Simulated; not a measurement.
Consider SrI$_{2}$O$_{6}$.

The calculation's input:

```
crystal:
  lattice:
    - [6.005842232, -4.0111534722, -0.0058162235]
    - [6.005842232, 4.0111534722, -0.0058162235]
    - [-4.7777629659, 0.0, 6.3499542531]
  atoms:
    - { symbol: Sr, position: [0.6496539479, 0.3503460521, 0.25] }
    - { symbol: Sr, position: [0.3503460521, 0.6496539479, 0.75] }
    - { symbol: I, position: [0.7852239244, 0.8465912338, 0.7917327387] }
    - { symbol: I, position: [0.8465912338, 0.7852239244, 0.2917327387] }
    - { symbol: I, position: [0.1534087662, 0.2147760756, 0.7082672613] }
    - { symbol: I, position: [0.2147760756, 0.1534087662, 0.2082672613] }
    - { symbol: O, position: [0.2477303168, 0.9276956949, 0.5800199306] }
    - { symbol: O, position: [0.9289887857, 0.7068260792, 0.5084840897] }
    - { symbol: O, position: [0.3150287039, 0.4079005365, 0.3595751936] }
    - { symbol: O, position: [0.5920994635, 0.6849712961, 0.1404248064] }
    - { symbol: O, position: [0.9276956949, 0.2477303168, 0.0800199306] }
    - { symbol: O, position: [0.7068260792, 0.9289887857, 0.0084840897] }
    - { symbol: O, position: [0.2931739208, 0.0710112143, 0.9915159103] }
    - { symbol: O, position: [0.0723043051, 0.7522696832, 0.9199800694] }
    - { symbol: O, position: [0.4079005365, 0.3150287039, 0.8595751936] }
    - { symbol: O, position: [0.6849712961, 0.5920994635, 0.6404248064] }
    - { symbol: O, position: [0.0710112143, 0.2931739208, 0.4915159103] }
    - { symbol: O, position: [0.7522696832, 0.0723043051, 0.4199800694] }
kpoints:
  mp_grid: { grid: [2, 2, 2] }
  band_path:
    path:
      - [0.0, 0.0, 0.0]
      - [-0.42489956, 0.42489956, 0.0]
      - [-0.57510044, -0.42489956, 0.0]
      - [-0.5, -0.5, 0.0]
      - [-0.5, -0.5, 0.5]
      - [-0.734251598, -0.265748402, 0.5]
      - [-0.265748402, 0.265748402, 0.5]
      - [0.0, 0.0, 0.5]
      - [-0.5, 0.0, 0.5]
      - [0.260417, 0.260417, 0.020833]
      - [0.0, 0.5, 0.0]
      - [-0.5, 0.0, 0.0]
    npoints: 1
hamiltonian:
  xc: pbe0
scf:
  occupations: { method: fixed }
  n_extra_bands: 8
output:
  forces: true
  stress: true
  eigenvalues: true
  write_density: true
  write_potential: true
  elf: true
  volumetric_format: npy
```

Below, planes, directions and counts refer to the conventional cell (a = 12.01 Å, b = 8.02 Å, c = 7.95 Å, α = 90.00°, β = 127.01°, γ = 90.00°).

Space group C2/c; a cell that goes back to a database of computed crystals (as listed there, or changed since), not necessarily the ambient phase; started from the database structure prototype, which need not be the ambient phase; not relaxed (largest force 0.7 eV/Å).

Theory: DFT, PBE0, plane waves, PAW.

What can the converged valence pseudo-density and electron localisation function tell about the bonding?

Answer. I–O (1.83 Å): the density is about 1.3 e/Å³ at the midpoint; the ELF peaks at about 0.75 in the valence shell of O, 0.6 Å from its nucleus, and is about 0.50 at the midpoint.

Does the calculation make it a metal, or give it a gap?

Answer. It is gapped, with a Kohn–Sham gap of 5.6 eV at the computed k-points (the band edges may lie off the mesh, which would make the gap smaller).

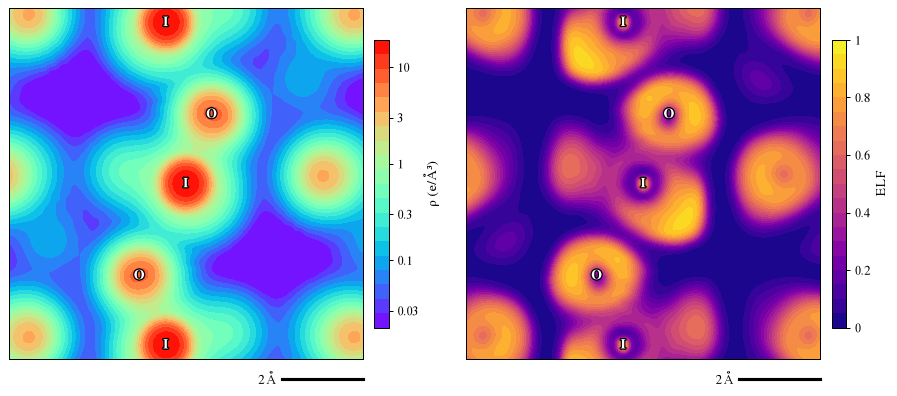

Computed valence pseudo-density and electron localisation function on the (100) plane of the conventional cell, in this order. Atoms just off the plane (O, 0.4 Å away) can leave unmarked features too.

In a PAW calculation such maps are meaningful between the atoms, not at the nuclei.

Run time: the PBE0 single point behind this (18 atoms in its input) took 56 s (wall time) on one NVIDIA H100 GPU, with 4 threads of AMD EPYC 7R13 (Zen 3). The host was shared, and the program was a development build.
